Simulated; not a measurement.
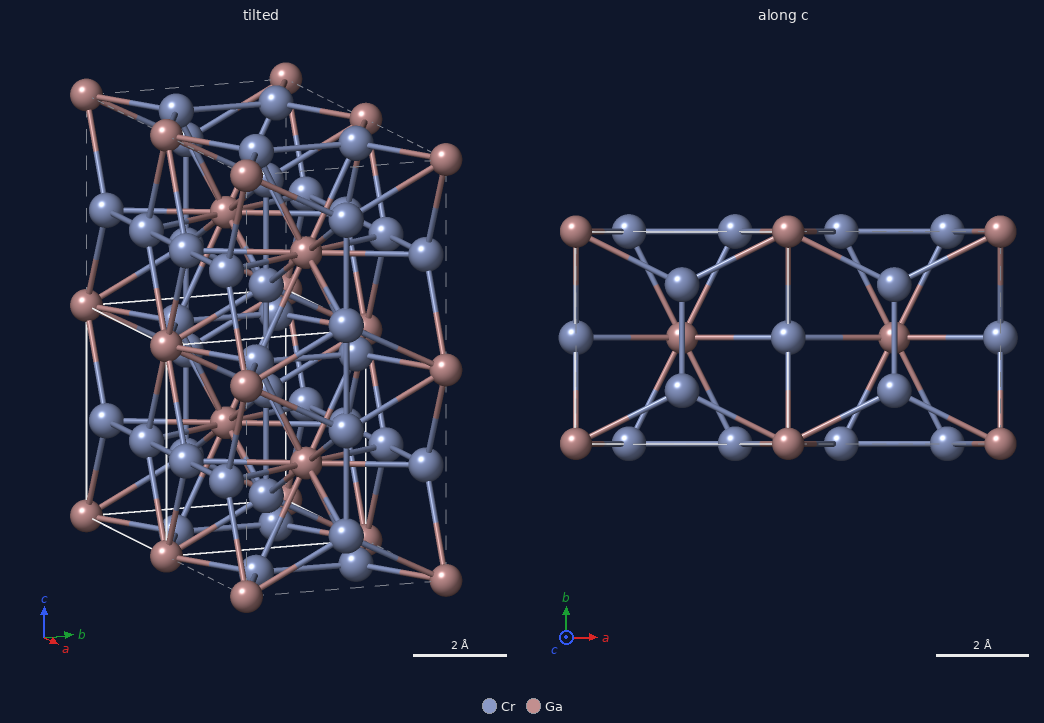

A ball-and-stick picture of a crystal structure, seen slightly off an axis and along the c axis. The structure is repeated 2×1×2 times; solid lines mark one conventional unit cell. Cell: a = 4.652 Å, b = 4.652 Å, c = 4.652 Å, α = 90.00°, β = 90.00°, γ = 90.00°.

The compound is Cr3Ga. It belongs to space group Pm-3n (No. 223) and has a primitive cubic lattice. The prototype is Cr₃Si (A15) type. Content of the cell: 6 Cr, 2 Ga (Z = 2). The neighbours of Cr are four Ga and two Cr (about 2.6 Å to Ga, 2.3 Å to Cr). The Ga atoms are each bonded to twelve Cr at about 2.6 Å. Some metal-metal contacts may not be counted. The bonds build a three-dimensional framework.

The model was built from a structure as deposited in the Crystallography Open Database. Earlier steps of the study may have refined or changed the cell and positions. An electronic-structure calculation with the program was run on it.

At this level of theory the cell isn't at rest (stretched, at -8 GPa), so its distances can differ from those at equilibrium, the more so the softer the solid.

Time and hardware: the run behind this (8 atoms in its input) took 23 s (wall time) on 4 threads of Arm Neoverse V1, with a peak memory of 0.86 GiB. Launch command: `dft run input.yaml --threads 4 --pin off --max-ram 9216MiB --backend cpu --events-out ev --progress --plain --runs-dir out`. The host was shared with other jobs. The program was a development build.
